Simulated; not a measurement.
## Electronic structure of KCrF$_{3}$ in real space

```yaml
crystal:
  lattice:
    - [-2.86943, 2.86943, 4.05711]
    - [2.86943, -2.86943, 4.05711]
    - [2.86943, 2.86943, -4.05711]
  atoms:
    - { symbol: K, position: [0.25000, 0.25000, 0.00000] }
    - { symbol: K, position: [0.75000, 0.75000, 0.00000] }
    - { symbol: Cr, position: [0.50000, 0.00000, 0.50000] }
    - { symbol: Cr, position: [0.00000, 0.50000, 0.50000] }
    - { symbol: F, position: [0.75000, 0.25000, 0.50000] }
    - { symbol: F, position: [0.25000, 0.75000, 0.50000] }
    - { symbol: F, position: [0.75000, 0.25000, 0.00000] }
    - { symbol: F, position: [0.25000, 0.25000, 0.50000] }
    - { symbol: F, position: [0.25000, 0.75000, 0.00000] }
    - { symbol: F, position: [0.75000, 0.75000, 0.50000] }
```

Space group Pm-3m; computed without spin polarisation.

These are results of DFT PBE, scalar-relativistic, plane waves, PAW, not measurements.

In a PAW calculation such maps are meaningful between the atoms, not at the nuclei.

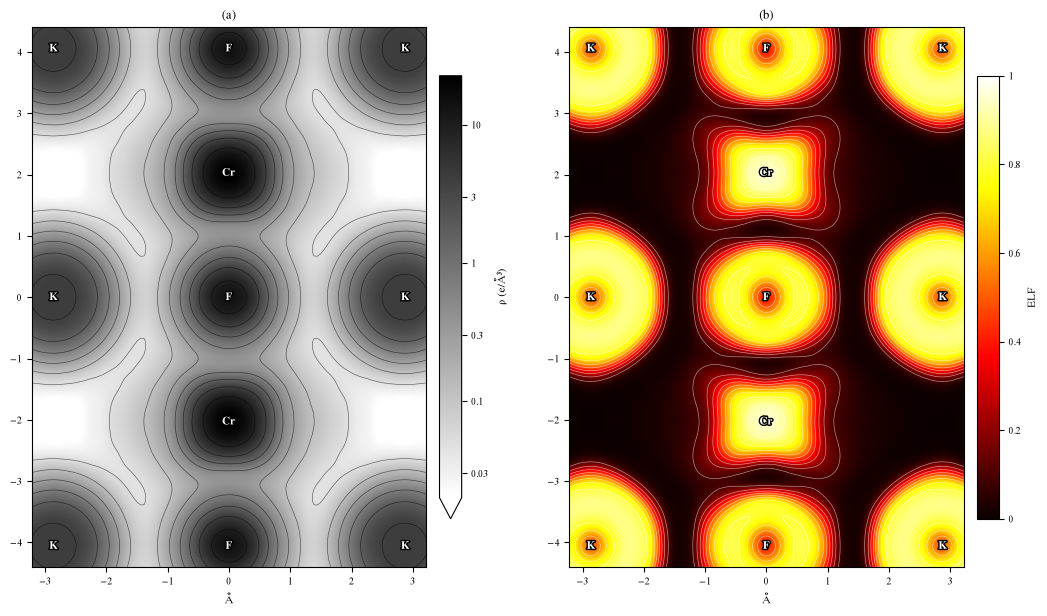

Figure 1. (a) valence electron density; (b) ELF on the (110) plane of the calculation cell.

Describe what can be read from this map.

Answer. The plane passes through K, Cr and F nuclei. Cr–F (2.03 Å): ρ at the midpoint is about 0.4 e/Å³; the ELF peaks at about 0.80 in the valence shell of F, 0.6 Å from its nucleus, and is about 0.05 at the midpoint (no shared electron pair shows on this line). K–F (2.87 Å): the density is about 0.07 e/Å³ at the midpoint; the ELF is about 0 at the midpoint; no shared electron pair shows on this line. Between the atoms the lowest density in this plane is 0.01 e/Å³. The features right at K and Cr lie inside the PAW spheres, where the map follows smoothed inner orbitals and isn't to be read closely.

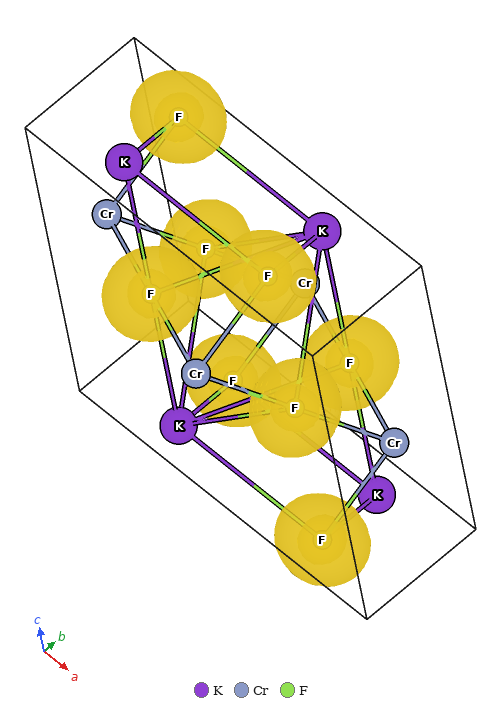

Figure 2. Isosurface of the ELF at 0.75 (yellow), seen slightly off an axis. Core shells and regions of very low density are left out. Sticks mark near contacts.

What do the ELF domains correspond to?

Answer. The ELF exceeds this value in six regions wrapped around F (the valence shell of each), counted in one cell of 10 atoms. Any copies at cell faces, edges or corners count once.

Does the calculation make it a metal, or give it a gap?

Answer. It has no gap at the Fermi level in this calculation; for some compounds with open d or f shells that is a failure of the functional, or of the magnetic order tried, and not a property.

Cost: the PBE cell relaxation behind this (10 atoms in its input) took 5.4 min (wall time) on 2 threads of Intel Xeon at 2.5 GHz (Skylake/Cascade Lake), with a peak memory of 0.7 GiB. The command was `dft run input.yaml --threads 2 --pin off --max-ram 5120MiB --backend cpu --events-out ev --progress --plain --runs-dir out`. The host was shared, and the program was a development build.
